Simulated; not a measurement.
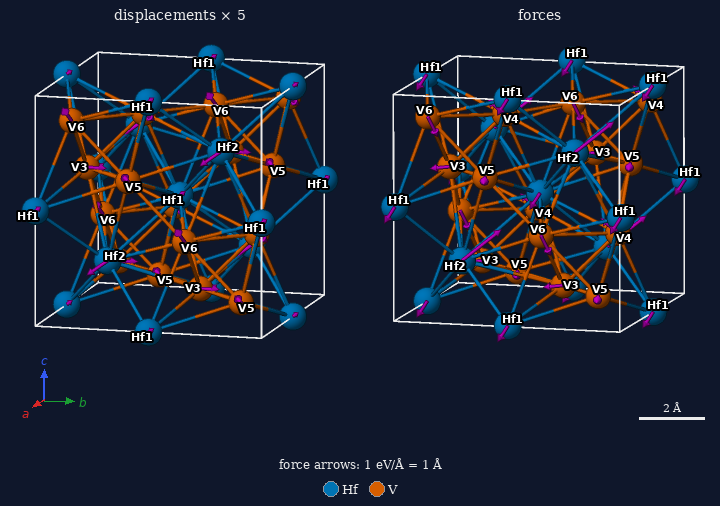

Left: solid HfV₂ (built on the HfV2-type type), with purple arrows for the displacements applied to it (without the part that the change of the cell carries along). Right: the displaced structure with the computed forces. Besides, the cell is strained by +1.3 % along [3 −1 2], −0.2 % along [0 2 1], −3.1 % along [2 1 −2] (volume −2.0 %). A ball-and-stick model of the conventional cell (4 times the calculation's cell), seen slightly off an axis. Lengths and directions refer to the drawn axes.

The calculation used an electronic-structure code, DFT PBE, scalar-relativistic, plane waves, PAW. Set-up: plane-wave cutoff 420 eV; k-point mesh 8 × 8 × 8; occupations gaussian; smearing width 0.05 eV; collinear spin.

Describe the distortion and the response.

Answer. Atoms are displaced by up to 0.16 Å (root mean square over those that move 0.12 Å) relative to the cell: Hf2 0.16 Å along [1 −3 −2], V6 0.15 Å along [3 −1 3]. No relaxation follows. Among the bonded contacts that change: Hf–V 3.034 → 2.795 to 3.261 Å, V–V 2.588 → 2.377 to 2.783 Å, Hf–Hf 3.169 → 3.048 to 3.325 Å. The space group (tolerance 0.01 Å) goes from Fd-3m (No. 227) to P1 (No. 1). Energy change: +47.7 meV per atom. Pressure: 0.0 GPa before, 5.6 GPa after. The principal stresses (compression positive) are 6.7 GPa along [2 2 −1], 5.7 GPa roughly along [1 −2 −1], 4.4 GPa along [2 −1 3]. The largest force is 1.6 eV/Å, on Hf2, along [−1 3 3]. The forces mostly point back along the displacements (cosine −0.92). The absolute magnetisation per cell goes from 1.01 to 0.00 μB (net moment 1.01 and 0.00 μB). Both are metals.

Timing: of two timed runs behind this (PBE single point; inputs of 6 atoms), the shorter took 12 s of wall time and the longer 3.3 min, on 4 threads of Arm Neoverse V2. Launch command: `dft run input.yaml --threads 4 --pin off --max-ram 7168MiB --backend cpu --events-out ev --progress --plain --runs-dir out`. The hosts were shared, and the program was a development build.
